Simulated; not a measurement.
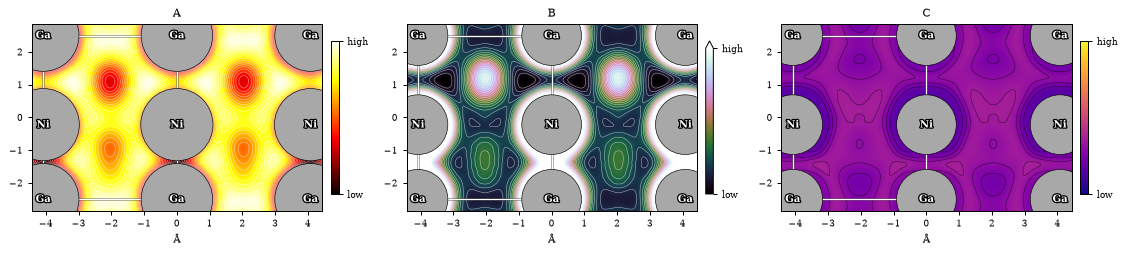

GaNi: 3 fields on the (101̄) plane of the conventional cell, with unlabelled colour scales. Grey discs cover the atomic cores.

Space group Cm; changed on purpose from its base cell (atom 2 (Ni) moved by (-0.200, -0.100) A along [1 1 0] and z); not relaxed (largest force 1.3 eV/Å); computed without spin polarisation.

Level of theory: DFT PBEsol, scalar-relativistic, plane waves, PAW.

The panels show electron localisation function, electrostatic potential energy of an electron and valence pseudo-density in some order. Assign them.

Panel A: electrostatic potential energy of an electron (low next to the atoms, rising into the space between them). Panel B: valence pseudo-density. Panel C: electron localisation function.

Time and hardware: the PBEsol single point behind this (2 atoms in its input) took 75 s of wall time on one thread of Arm Neoverse V1, with a peak memory of 0.79 GiB. The host was shared, so the time is rough. The program was a development build.
